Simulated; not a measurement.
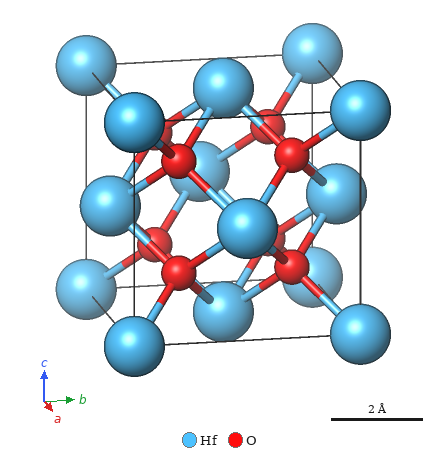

A ball-and-stick rendering, viewed slightly off an axis. Atoms at the boundary of the conventional unit cell (the box) are drawn once for each face, edge or corner they touch. Cell: a = 5.10 Å, b = 5.10 Å, c = 5.10 Å, α = 90.00°, β = 90.00°, γ = 90.00°.

The cell started as a structure as deposited in the Crystallography Open Database. Earlier steps of the study may have refined or changed the cell and positions. The program was used for an electronic-structure calculation on it.

> Characterise what is shown.

Formula: HfO2. The symmetry is that of Fm-3m (No. 225), on a face-centred cubic lattice. Prototype: fluorite (CaF₂ type). The cell has 12 atoms, namely 4 Hf, 8 O. Each Hf has eight O in a cubic arrangement at about 2.2 Å. O is coordinated by four Hf in a tetrahedral arrangement at about 2.2 Å. Not all metal-metal contacts are counted. The bonds build a three-dimensional framework.

The calculation used an electronic-structure code, DFT r2SCAN, scalar-relativistic, plane waves, PAW, with a kinetic-energy cutoff of 500 eV, k-points about 0.27 Å⁻¹ apart, Gaussian smearing of 0.02 eV, no spin polarisation.

> Classify it as metallic or gapped, with the value.

An insulator at this level, with a gap of 4.24 eV, direct.

> What net charge does each kind of atom have (Bader)?

Hf +2.77 e; O -1.39 e.

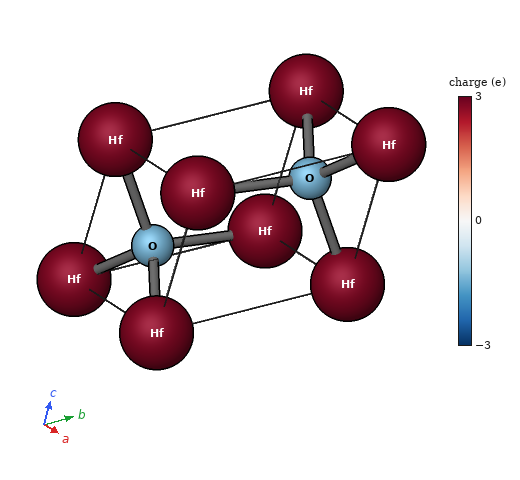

The atoms coloured by those charges. The run's cell of 3 atoms is drawn, so axes and origin can differ from the first picture.

> Are forces and stress small enough to call this relaxed?

No. All forces vanish to within 0.01 eV/Å. The pressure is -6.0 GPa, so the cell would contract.

A run of the r2SCAN single point behind this (3 atoms in its input) took 15 s (wall time) on one thread of Intel Xeon 6975P-C (Granite Rapids), with a peak memory of 0.47 GiB. Command: `dft run input.yaml --threads 1 --pin off --max-ram 2560MiB --backend cpu --events-out ev --progress --plain --runs-dir out`. The host was shared with other jobs. The program was a development build.
